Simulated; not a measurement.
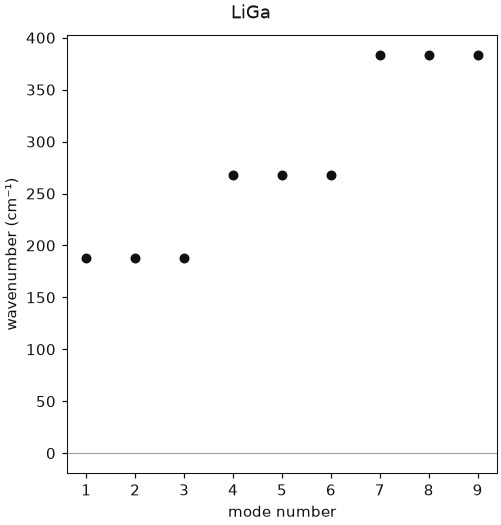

Plotted: zone-centre optical phonon frequencies (the three acoustic modes are left out) for LiGa, space group Fd-3m (No. 227).

Starting cell:
```yaml
crystal:
  lattice:
    - [0.00000, 3.00719, 3.00719]
    - [3.00719, 0.00000, 3.00719]
    - [3.00719, 3.00719, 0.00000]
  atoms:
    - { symbol: Li, position: [0.00000, 0.00000, 0.00000] }
    - { symbol: Li, position: [0.25000, 0.25000, 0.25000] }
    - { symbol: Ga, position: [0.50000, 0.50000, 0.50000] }
    - { symbol: Ga, position: [0.75000, 0.75000, 0.75000] }
```

How it was computed, with an electronic-structure code: harmonic phonon frequencies at the zone centre with atoms at rest in the given cell, without the long-range term of polar modes, the three translations left out, imaginary frequencies are negative; plane waves with PAW datasets, Γ-centred k mesh. Level: LDA, no spin polarisation.

| setting | value |
| --- | --- |
| wave cutoff | 420 eV |
| k mesh | 12×12×12 |
| occupations | Fermi–Dirac |
| smearing width | 0.15 eV |
| volume relative to the relaxed cell | 0.98 |
| phonon method | linear response |

This calculation gives: highest mode 383.5 cm⁻¹ and lowest optical mode 188.2 cm⁻¹.

Now the cell is expanded by 2.0 % in volume, to 13.87 Å³/atom. How do these quantities change?

The highest mode falls from 383.5 to 374.1 cm⁻¹ (−2.5 %) and the lowest optical mode falls from 188.2 to 182.4 cm⁻¹ (−3.1 %). The shift of the highest mode amounts to a Grüneisen parameter of 1.23.

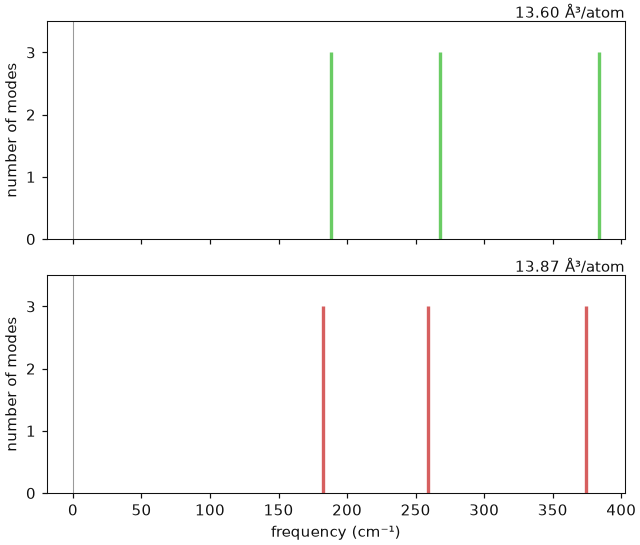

The two results together.

For both, limits of the calculation: metal sensitive to the k mesh.

Time and hardware: of two timed runs behind this (LDA phonon), the shorter took 55 s of wall time and the longer 56 s, on one thread of Arm Neoverse V2. Launch command: `dft run input.yaml --threads 1 --pin off --max-ram 3072MiB --backend cpu --events-out ev --progress --plain --runs-dir out`. The hosts were shared, so the times are rough. The program was a development build.
